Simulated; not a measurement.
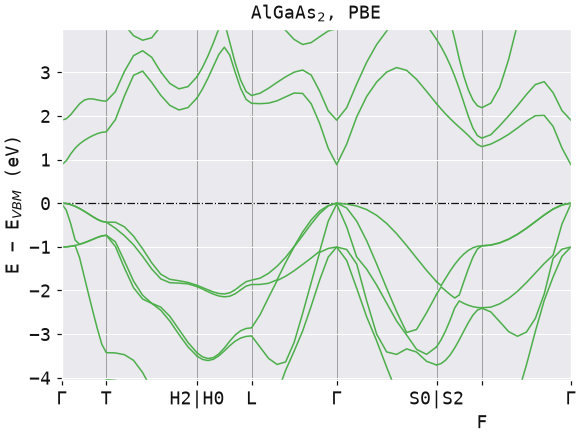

Band structure. Energies are counted from the top of the valence band.

This input was run:

```
crystal:
  lattice:
    - [2.0065680412, 1.1584925987, 6.5461903522]
    - [-2.0065680412, 1.1584925987, 6.5461903522]
    - [0.0, -2.3169851975, 6.5461903522]
  atoms:
    - { symbol: Al, position: [0.9996710075, 0.9996710075, 0.9996710075] }
    - { symbol: Ga, position: [0.50018714, 0.50018714, 0.50018714] }
    - { symbol: As, position: [0.1248638769, 0.1248638769, 0.1248638769] }
    - { symbol: As, position: [0.6252789755, 0.6252789755, 0.6252789755] }
kpoints:
  mp_grid: { grid: [8, 8, 8] }
  band_path:
    path:
      - [[0.0, 0.0, 0.0], [-0.5, -0.5, -0.5], [-0.5, -0.1875460663883, -0.8124539336117]]
      - [[-0.1875460663883, 0.1875460663883, -0.5], [1.941552420606e-16, 1.745775975709e-17, -0.5], [0.0, 0.0, 0.0], [1.827446373342e-16, 0.3437730331941, -0.3437730331941]]
      - [[-0.3437730331941, -3.445501091357e-17, -0.6562269668059], [-0.5, -8.23147636609e-17, -0.5], [0.0, 0.0, 0.0]]
    npoints: 10
hamiltonian:
  xc: pbe
scf:
  occupations: { method: fermi_dirac, width: 0.02 }
  n_extra_bands: 5
output:
  forces: true
  stress: true
  eigenvalues: true
```

Launched with:
```bash
dft run input.yaml --threads 2 --pin off --max-ram 2211MiB --backend cpu --events-out ev --progress --plain --runs-dir out
```

### What does the band structure say about the gap?

The bands leave a gap. The gap along this path is 0.88 eV and direct: both edges lie at Γ.

### How much do the top valence band and the lowest conduction band disperse along the path?

The top valence band spans 2.1 eV and the lowest conduction band 2.7 eV.

### How many bands meet at the valence-band top?

Two bands meet at the valence-band top at Γ: it is doubly degenerate (spin aside). The next level lies only 0.02 eV lower.

### What are the direct gaps at T, F and Γ?

The direct gaps are 2.07 eV at T, 2.27 eV at F and 0.88 eV at Γ.

The PBE band structure behind this (4 atoms in its input) took 10 s on 2 threads of Arm Neoverse V2, with a peak memory of 0.42 GiB. The host was shared, and the program was a development build.
